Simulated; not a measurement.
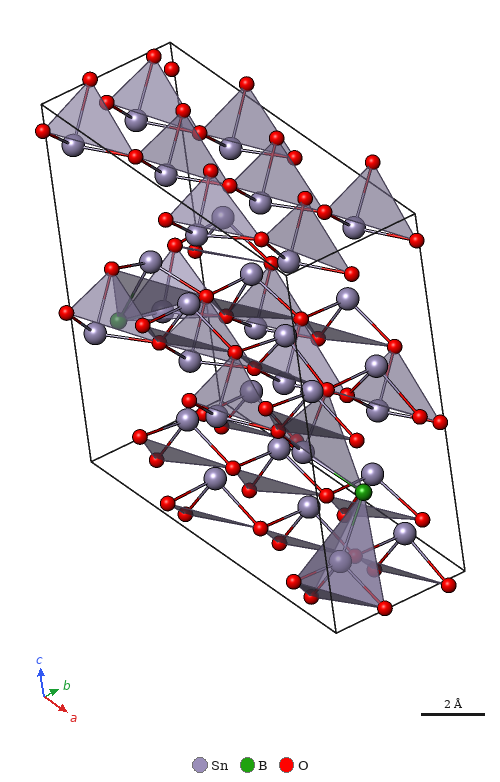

Fig. 1: The input geometry (polyhedral view of the cell of the calculation, seen slightly off an axis; polyhedra are completed across the faces of the cell). An atom can appear more than once, as a periodic image.

## Single-point calculation of Sn32BO31 (charge −1) (part 1 of 2)

The run: single-point calculation of Sn32BO31 (defect cell, 64 atoms in the cell, total charge −1). Method and program: DFT PBE, scalar-relativistic, plane waves, PAW, spin-polarised.

The structure derives from a Materials Project entry.

**Output**
```
Engine: dft, x86_64-unknown-linux-gnu
Pseudopotentials: kind: paw
Pseudopotential: Sn, paw, valence charge 14, recommended cutoff 420 eV (normal), Sn.paw
Pseudopotential: B, paw, valence charge 3, recommended cutoff 420 eV (normal), B.paw
Pseudopotential: O, paw, valence charge 6, recommended cutoff 420 eV (normal), O.paw
Functional definition: PBE
  parameter kappa = 0.804
  parameter beta = 0.06672455060314922
  exchange = pbe_x(kappa = kappa, mu = beta*pi^2/3)
  correlation = pbe_c(beta = beta)
Crystal: 64 atoms, lattice volume = 1285.954 Å³
Basis set: ecut = 420 eV, 25067 PW (Γ), exchange–correlation on 150×150×180 points (8 copies of the dense FFT grid, shifted against one another)
Bands: 384, of which v1, the nominal top of the filled ones, is band 319 counted from 1 (318 counted from 0)
Symmetry: 1 space group operations
Space group: P1 (ITA 1), of the structure as read, at distance tolerance 1.1e-4 Å
Magnetic group: BNS 1.1 (UNI 1), of the structure as read, at distance tolerance 1.1e-4 Å
k-points: 1
Non-local potential: Sn, projectors of the file, l = 0: 2, l = 1: 2, l = 2: 2, l = 3: 2
Non-local potential: B, projectors of the file, l = 0: 2, l = 1: 2, l = 2: 1
Non-local potential: O, projectors of the file, l = 0: 2, l = 1: 2, l = 2: 1
PAW form: soft (Blöchl's): semilocal exchange-correlation on the pseudo side does not see the compensation charge
PAW one-centre angular grid: Sn, 590 points (default); XC on 64 Gauss nodes
PAW one-centre angular grid: B, 110 points (default); XC on 64 Gauss nodes
PAW one-centre angular grid: O, 110 points (default); XC on 64 Gauss nodes
Initial density: superposition of atomic densities (chi_scale 0.1, normalization cell, long waves kept (reshape's long-wave potential 0.54 eV rms))
Starting moments: Σ|m| = 0.76 μB on 4 of 64 sites
Initial wavefunctions: pseudopotential atomic-orbital guess
Functional: x = pbe(κ = 0.804, μ = 0.2195149727645171), c = pbe(β = 0.06672455060314922)
SCF iter   1: F=—  HF=-210525.682898 eV  |F-HF|=—  |Δ(HF+E_count)|=         —  Δρ=2.80e-2 (↑2.70e-2 ↓2.80e-2)  dr2=8.74e1  dr2_m=8.27e-2  M=0.000 μB ∫|m|=0.105 μB  β_m=0.30  ethr=3.10e-3  ⟨swp⟩=6.0  Hψ=3269  notcnv=0
preconditioner: auto → Resta (q_TF=auto, 2.427 Å⁻¹)  ε∞=3.1  [insulator: Δε(μ)=0.830 eV  Ē_g=17.838 eV  σ=0.050 eV  W_gap=1.00  n_scr=318 (ndim 8)  ℏωp=26.2 eV  f_vac=0.010  D(μ)=0.00/eV (n_scr^D=0)  ε∞_Penn≈3.1]
spin=Collinear: Resta preconditioning applied to the charge; magnetization (m = ρ↑ − ρ↓) channel mixes plain (no charge-response kernel on spin).
SCF iter   2: F=—  HF=-210511.706340 eV  |F-HF|=—  |Δ(HF+E_count)|=    1.40e1  Δρ=1.51e-2 (↑1.45e-2 ↓1.51e-2)  dr2=1.88e1  dr2_m=4.07e-2  M=0.000 μB ∫|m|=0.079 μB  β_m=0.30  ethr=3.10e-3  ⟨swp⟩=3.5  Hψ=1169  notcnv=0  defer=116
SCF iter   3: F=—  HF=-210508.072512 eV  |F-HF|=—  |Δ(HF+E_count)|=    3.63e0  Δρ=8.14e-3 (↑7.94e-3 ↓8.14e-3)  dr2=3.99e0  dr2_m=2.03e-2  M=0.000 μB ∫|m|=0.063 μB  β_m=0.30  ethr=2.95e-3  ⟨swp⟩=3.0  Hψ=900  notcnv=0  defer=116
SCF iter   4: F=—  HF=-210507.459310 eV  |F-HF|=—  |Δ(HF+E_count)|=   6.13e-1  Δρ=3.45e-3 (↑3.45e-3 ↓3.38e-3)  dr2=4.78e-1  dr2_m=1.01e-2  M=0.000 μB ∫|m|=0.049 μB  β_m=0.30  ethr=6.26e-4  ⟨swp⟩=3.0  Hψ=1534  notcnv=0  defer=116
SCF iter   5: F=—  HF=-210507.464642 eV  |F-HF|=—  |Δ(HF+E_count)|=   5.33e-3  Δρ=1.54e-3 (↑1.51e-3 ↓1.54e-3)  dr2=9.47e-2  dr2_m=5.07e-3  M=0.000 μB ∫|m|=0.038 μB  β_m=0.30  ethr=7.49e-5  ⟨swp⟩=3.0  Hψ=924  notcnv=0  defer=116
SCF iter   6: F=—  HF=-210507.490029 eV  |F-HF|=—  |Δ(HF+E_count)|=   2.54e-2  Δρ=7.66e-4 (↑7.66e-4 ↓7.14e-4)  dr2=1.47e-2  dr2_m=2.55e-3  M=0.000 μB ∫|m|=0.030 μB  β_m=0.30  ethr=1.48e-5  ⟨swp⟩=2.0  Hψ=908  notcnv=0  defer=116
SCF iter   7: F=—  HF=-210507.495587 eV  |F-HF|=—  |Δ(HF+E_count)|=   5.56e-3  Δρ=4.40e-4 (↑4.34e-4 ↓4.40e-4)  dr2=2.32e-3  dr2_m=1.29e-3  M=0.000 μB ∫|m|=0.024 μB  β_m=0.30  ethr=2.31e-6  ⟨swp⟩=2.0  Hψ=1288  notcnv=0  defer=116
Mixer restart at iter 7: flushing history
spin-set hold released at iteration 7 (site moments contracting): the magnetisation degrees of freedom join the quasi-Newton model from the next iteration; the mixer history was flushed
SCF iter   8: F=—  HF=-210507.496560 eV  |F-HF|=—  |Δ(HF+E_count)|=   9.74e-4  Δρ=3.16e-4 (↑3.16e-4 ↓3.11e-4)  dr2=1.27e-3  dr2_m=6.53e-4  M=0.000 μB ∫|m|=0.020 μB  β_m=0.64  ethr=3.64e-7  ⟨swp⟩=2.0  Hψ=960  notcnv=0  defer=116
SCF iter   9: F=—  HF=-210507.498532 eV  |F-HF|=—  |Δ(HF+E_count)|=   1.97e-3  Δρ=5.19e-5 (↑4.81e-5 ↓5.19e-5)  dr2=1.24e-4  dr2_m=6.36e-6  M=0.000 μB ∫|m|=0.006 μB  β_m=0.71  ethr=1.99e-7  ⟨swp⟩=2.0  Hψ=1274  notcnv=0  defer=116
SCF iter  10: F=—  HF=-210507.498708 eV  |F-HF|=—  |Δ(HF+E_count)|=   1.76e-4  Δρ=3.45e-5 (↑3.45e-5 ↓3.21e-5)  dr2=6.97e-5  dr2_m=1.11e-6  M=0.000 μB ∫|m|=0.003 μB  β_m=0.68  ethr=1.94e-8  ⟨swp⟩=2.5  Hψ=972  notcnv=0  defer=116
SCF iter  11: F=—  HF=-210507.499381 eV  |F-HF|=—  |Δ(HF+E_count)|=   6.73e-4  Δρ=1.48e-5 (↑1.48e-5 ↓1.42e-5)  dr2=1.01e-5  dr2_m=4.67e-7  M=0.000 μB ∫|m|=0.001 μB  β_m=0.72  ethr=1.09e-8  ⟨swp⟩=2.0  Hψ=1048  notcnv=0  defer=116
SCF iter  12: F=—  HF=-210507.499386 eV  |F-HF|=—  |Δ(HF+E_count)|=   5.36e-6  Δρ=5.96e-6 (↑5.24e-6 ↓5.96e-6)  dr2=2.15e-6  dr2_m=2.59e-8  M=0.000 μB ∫|m|=0.000 μB  β_m=0.62  ethr=1.58e-9  ⟨swp⟩=2.0  Hψ=968  notcnv=0  defer=116
SCF iter  13: F=—  HF=-210507.499386 eV  |F-HF|=—  |Δ(HF+E_count)|=   7.54e-8  Δρ=1.40e-6 (↑1.33e-6 ↓1.40e-6)  dr2=1.01e-7  dr2_m=1.82e-9  M=0.000 μB ∫|m|=0.000 μB  β_m=0.69  ethr=1.57e-11  ⟨swp⟩=13.0  Hψ=4682  notcnv=0
SCF iter  14: F=-210507.499386 eV  HF=-210507.499386 eV  |F-HF|=1.33e-8  |Δ(HF+E_count)|=   4.81e-8  Δρ=8.82e-7 (↑8.82e-7 ↓8.45e-7)  dr2=3.80e-8  dr2_m=3.06e-10  M=0.000 μB ∫|m|=0.000 μB  ethr=1.57e-11  ⟨swp⟩=3.0  Hψ=1728  notcnv=0
SCF 1 converged in 14 iterations: F = -210507.499386 eV  dr2 = 3.80e-8
  greatest PAW one-centre occupation: 0.993 electrons in one spin orbital (limit 2), on the Sn atom at site 0 (counted from 0), in its partial waves of l = 2
```

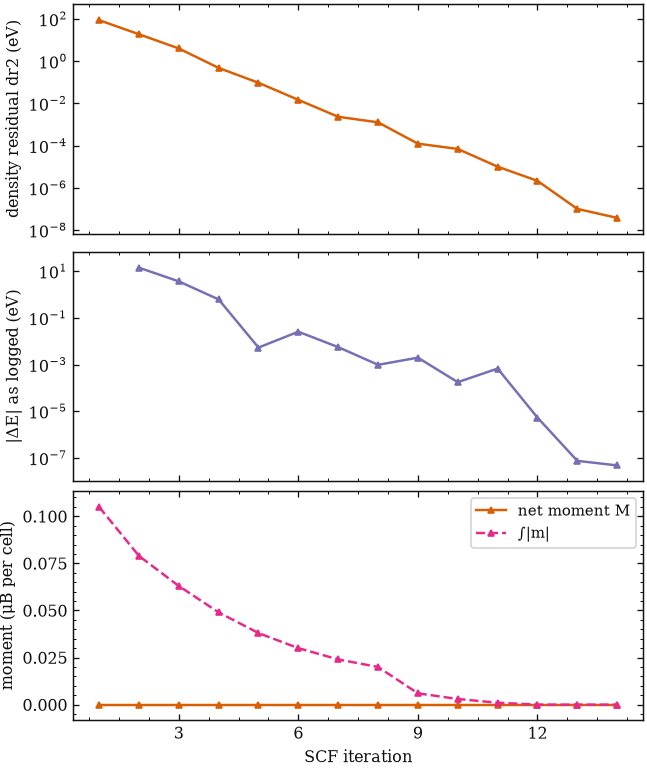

Fig. 2: Convergence of the self-consistent field: density residual dr2, size of the energy change and magnetic moment against the SCF iteration. The residual falls at every step. The net moment stays at 0.0 μB per cell, and ∫|m| falls to zero.

```
WARN: the starting moments were not kept: the SCF closed with an absolute magnetisation of 6.4e-5 μB, where they sum to 0.76 μB in size (4 sites). That is at most 0.1 of that sum. Measured as dr2_m measures the in/out step, that magnetisation stands 8.8e-11 eV from none, at or under the dr2_threshold of 1.0e-7 eV: it is no larger than a step whose dr2_m would equal this threshold. The system may hold no moment; this SCF shows only that its start led to no more than that. To try another start: raise the starting moments (crystal.atoms[].spin, magnetization.per_species, magnetization.initial_magnetization, or on a non-collinear deck that types none of these the spinor_matrix: blocks that start its atoms; where the total moment is fixed, keep their sum and leave initial_magnetization as it is; typed ones take the place of any that the run laid by itself, positive ones on a crystal's lanthanoids without a Hubbard term where scf.initial_density.shell_occupations: [] is typed) or, if the notice of its spin-set hold's release reads "site moments contracting" or "site moments show no strong build", lengthen the hold (scf.mixing.spin_hold: { on: { confirm: 4 } }). Each may lead to a state that holds a moment. A second SCF, from the converged charge density, with the starting moments and any scf.initial_density.shell_occupations laid on it anew, would have followed, and was not run: the deck does not ask for one (magnetization.retry_lost_moments is false, the default). To let it run, set magnetization.retry_lost_moments: true and run the deck again, where that key's refused combinations let it; where memory then withholds it, that run's warning says so.
SCF converged after 14 iterations
Magnetization: 0.0000 μB (319.0000 up, 319.0000 down)
Absolute magnetization: 0.0001 μB (∫|ρ↑−ρ↓|, with the PAW one-centre terms)
Spin contamination: 0.0000 ħ² per cell (⟨S²⟩ above its minimum at these occupations)
Per-site moments (μB) at R_I (Å): [(1.5420287714170927e-7, 0.8582452844916827), (-4.340226942692528e-8, 0.8755409309434958), (-1.1342382308901551e-8, 0.8940790452839256), (-4.867320032076006e-8, 0.8847340201739536), (-3.4407913693475166e-8, 0.869693530095178), (-4.793693026035322e-8, 0.8858570929334652), (-1.2589987985005416e-8, 0.8961582893895076), (1.0186004958016494e-8, 0.8796636413131861), (-1.3628392431626396e-8, 0.8767118015685399), (-3.8680545993723147e-7, 0.8947528973997673), (-1.9051786398195385e-8, 0.8764908991320385), (-2.2307906630186746e-11, 0.8846865419037148), (-1.1249026152779752e-8, 0.8836115324656606), (-2.063171382220559e-8, 0.8822545540473297), (1.2723785034462556e-8, 0.8798046148920012), (-3.3512851882989495e-8, 0.8691554741909238), (3.89204201786939e-8, 0.8847141008860414), (-1.9834404930333718e-8, 0.8819272405953592), (-1.5345461389785306e-8, 0.8808109349478854), (3.040046886900556e-9, 0.8810232608170943), (-4.061508025650476e-9, 0.8727115381255045), (-1.704709813806973e-8, 0.8861652975143668), (-1.5220646401214113e-7, 0.8904801385896494), (-1.2137792413406514e-8, 0.880661845658222), (-4.757351724164545e-9, 0.8731188038860809), (-1.6667526837444996e-8, 0.8859835899966712), (-1.2907318768370675e-7, 0.8865280528740757), (-1.0818936823817571e-8, 0.8804010974002515), (-1.702525017923575e-8, 0.8801492258816218), (2.8803297380647165e-9, 0.8801087267268725), (4.087472429944811e-8, 0.8833305309683132), (-1.9100179722495986e-8, 0.8820291942827632), (7.294872957218857e-6, 0.9698701499344691), (2.668818309962204e-9, 0.8836115324656606), (7.262080763473116e-7, 0.869693530095178), (-4.537814773452455e-9, 0.8798046148920012), (-1.5641755641808177e-7, 0.8801087267268725), (-1.1882594531871879e-8, 0.8796636413131861), (7.005419514729851e-7, 0.8691554741909238), (6.784254811700874e-7, 0.881082622378153), (1.869276686628192e-7, 0.8764908991320385), (4.061295111884247e-8, 0.8846865419037148), (-1.684847846923428e-7, 0.8755409309434958), (-5.808820525932163e-7, 0.8822545540473297), (-4.4436790709149695e-7, 0.8767118015685399), (-4.993329150116445e-7, 0.8644731801145439), (6.524154777457493e-7, 0.8801492258816218), (-1.4836233174752717e-7, 0.8810232608170943), (-6.46182433791269e-7, 0.8582452844916827), (1.1666843984813027e-6, 0.8865280528740757), (1.3151240518404502e-7, 0.8820291942827632), (1.4811963403616233e-7, 0.880661845658222), (2.0555752734440245e-8, 0.8808109349478854), (5.994108269515478e-7, 0.8833305309683132), (2.7288607404268014e-7, 0.8727115381255045), (-1.530566959642152e-8, 0.8835297907355448), (2.7011009476888316e-8, 0.8811589521452281), (6.148463072187268e-7, 0.8847141008860414), (2.8508562203788664e-7, 0.8731188038860809), (-1.1422860642963524e-8, 0.8839575659734216), (1.5297319927545388e-7, 0.8819272405953592), (1.4205685011273715e-7, 0.8804010974002515), (-6.261665389833843e-7, 0.8583879263816937), (1.1722041183904956e-6, 0.8850874228317962)]
Free energy (F): -210507.499386 eV
Harris-Foulkes:  -210507.499386 eV  (|F-HF|=1.33e-8)
Internal energy: -210507.499386 eV  (E = F + TS)
E sigma→0 (E₀):  -210507.499386 eV
Fermi energy:    8.518804 eV
--- Per-component energies (eV) ---
  E_band       = -4056.666699
  E_kinetic    = 11419.045756
  E_local      = -49102.319442  (includes V_loc(G=0)·N_el)
  E_nonlocal   = 475.359025
  E_hartree    = 25816.188349
  E_xc         = -14556.866491
  E_vxc        = -6019.454639  (∫ρ·V_xc dr)
  E_paw        = -137332.973240  (= ΣΔE_a)
  E_vpaw       = -12461.758470  (= ΣTr[D̂ρ^β])
  E_aug_tail   = 0.074716  (compensation charges beyond the density's cutoff)
  E_ewald      = -47226.008059
  E_smearing   = -0.000000  (= −TS)
  E_closure    = 0.000000  (closes the sum)
  E_deformation_potential = -13.460068  (in the stress; not in F)
  Σ components = -210507.499386   (vs F -210507.499386, Δ=0.00e0)
--- Forces (eV/Å), atoms counted from 1 ---
  atom   1  Sn    -0.00698847     0.52831840     0.03291912
  atom   2  Sn     0.02604446    -0.06781143    -0.07258920
  atom   3  Sn    -0.01851419     0.42886390     0.01349509
  atom   4  Sn    -0.07530610    -0.15488046     0.03853462
  atom   5  Sn    -0.07274721    -0.10493703     0.00799363
  atom   6  Sn     0.08164151    -0.13293479     0.00424381
  atom   7  Sn     0.02530564     0.34163590     0.00929957
  atom   8  Sn    -0.05067122     0.19351311    -0.02243762
  atom   9  Sn    -0.00965285    -0.10807892     0.01989515
  atom  10  Sn    -0.00505132    -0.47258617    -0.08150787
  atom  11  Sn     0.01167179     0.13568619    -0.03767518
  atom  12  Sn    -0.00046936     0.09001160    -0.03278043
  atom  13  Sn    -0.00610301     0.16023587     0.07168047
  atom  14  Sn    -0.00176234    -0.12045683    -0.01513778
  atom  15  Sn     0.04977180     0.17532300    -0.04411746
  atom  16  Sn     0.05581854    -0.07328040     0.01338816
  atom  17  Sn    -0.13558072    -0.22280831     0.21050797
  atom  18  Sn     0.03111867     0.00698769     0.02569307
  atom  19  Sn    -0.10996504    -0.17632081     0.07458743
  atom  20  Sn    -0.02581180     0.06568757    -0.00125853
  atom  21  Sn     0.01809071     0.02396440     0.02409477
  atom  22  Sn    -0.00860098     0.03902134    -0.01250012
  atom  23  Sn     0.09884247    -0.45118886     0.19334479
  atom  24  Sn    -0.00409448    -0.05367434    -0.00155653
  atom  25  Sn    -0.01792584     0.03104783     0.03188439
  atom  26  Sn     0.02030435     0.03347169    -0.02038946
  atom  27  Sn    -0.03269008    -0.59706050     0.33399604
  atom  28  Sn     0.02505826    -0.05800628    -0.02789163
  atom  29  Sn     0.05530098    -0.14822611     0.05607451
  atom  30  Sn     0.01220077     0.06320328     0.00516744
  atom  31  Sn     0.11651514    -0.28250021     0.21200094
  atom  32  Sn    -0.03431189     0.01421543     0.03159515
  atom  33  B     -0.01782472     0.30424547    -0.07127852
  atom  34  O      0.00229178    -0.11555103     0.04527694
  atom  35  O     -0.16314174     0.22907547    -0.07948034
  atom  36  O     -0.00638841    -0.05326619    -0.01071133
  atom  37  O     -0.00393080    -0.15107607     0.07477822
  atom  38  O      0.00850660    -0.05569726    -0.00932539
  atom  39  O      0.13910121     0.19592261    -0.08698487
  atom  40  O      0.18715760     0.32196315    -0.28867785
  atom  41  O     -0.00237647    -0.09238901     0.01699276
  atom  42  O      0.00094953    -0.02048315    -0.01151445
  atom  43  O     -0.00977270     0.03417690    -0.04131483
  atom  44  O      0.02047172     0.25655340    -0.15412323
  atom  45  O      0.01989520     0.12049311    -0.09840919
  atom  46  O     -0.00074321    -0.17476831     0.05770762
  atom  47  O     -0.15350254     0.25725955    -0.21649167
  atom  48  O      0.00405642    -0.19283744     0.09505521
  atom  49  O      0.03036352    -0.17630416    -0.04193368
  atom  50  O     -0.03341771     0.31696375     0.12776245
  atom  51  O     -0.00142431    -0.11695482    -0.08288991
  atom  52  O      0.05201295     0.06239319    -0.00717165
  atom  53  O      0.02757656     0.07870430     0.02027774
  atom  54  O     -0.22033519     0.19067030    -0.05637198
  atom  55  O      0.04441612    -0.14435816    -0.03841117
  atom  56  O      0.07904629    -0.11519182    -0.05101081
  atom  57  O     -0.01432302     0.06763437     0.01297295
  atom  58  O      0.19499393     0.15456490    -0.05843372
  atom  59  O     -0.06815344    -0.17512592    -0.03316640
  atom  60  O     -0.06846969    -0.10803910    -0.03884394
  atom  61  O      0.02335867    -0.11564560    -0.07939712
  atom  62  O     -0.04545387     0.06484754     0.00118851
  atom  63  O     -0.03567269    -0.17725949    -0.03389323
  atom  64  O     -0.00070089     0.22302323     0.09724491
  max |Σ_I F_I| component: 2.37e-5 eV/Å
--- Band table (eV) ---
```

The run behind this (64 atoms in its input) needed 2.4 min of wall time on 8 threads of Intel Xeon Platinum 8259CL (Skylake/Cascade Lake), with a peak memory of 2.9 GiB. The command was `dft run input.yaml --threads 8 --pin off --max-ram 16384MiB --backend cpu --events-out ev --progress --plain --runs-dir out`. The host was shared, so the time is rough. The program was a development build.
